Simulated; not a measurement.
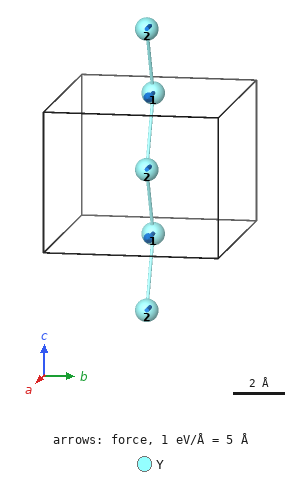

Starting geometry of a wire of composition Y with the computed forces as blue arrows. A ball-and-stick model of the cell of the calculation, with the vacuum cut short, seen slightly off an axis.

Case: zigzag chain of atoms.

The calculation used an electronic-structure code, DFT PBEsol, scalar-relativistic, plane waves, PAW. Settings: plane-wave cutoff 420 eV; k-point mesh 1 × 1 × 12; occupations gaussian; smearing width 0.05 eV; collinear spin; cell relaxed at fixed a, b, alpha, beta, gamma; force threshold 0.01 eV/Å; at most 45 steps.

What follows when this structure is relaxed?

It isn't relaxed: the largest force vector, on Y atoms, is 0.27 eV/Å. The atoms end up moving mostly along the starting forces (cosine between the two patterns 1.00). The largest moves relative to the structure's centre, 0.051 Å, are those of Y1 and Y2. Along the periodic axis the drawn cell goes c 5.638 → 5.515 Å (−2.2 %). Near-neighbour distances that change, for instance: Y1–Y2 3.152 → 3.051 Å. Among the angles between lasting bonds that change: Y2–Y1–Y2 126.9° → 129.3°. After 4 accepted moves (5 points after the start) the energy has fallen by 35.7 meV per cell of the calculation. Largest force component: 0.27 eV/Å at the start, 0.0063 eV/Å at the end. The SCF was repeated once at an unchanged geometry on a basis and grid sized afresh for the cell, which shifted the energy by less than 0.05 meV per cell of the calculation at most. Cost: 37 s on 2 threads of Intel(R) Xeon(R) Platinum 8375C CPU @ 2.90GHz (Ice Lake), on a shared host, peak memory 0.8 GiB.

Limits of the set-up: the k-point mesh may be coarse for a cell with partly filled bands.
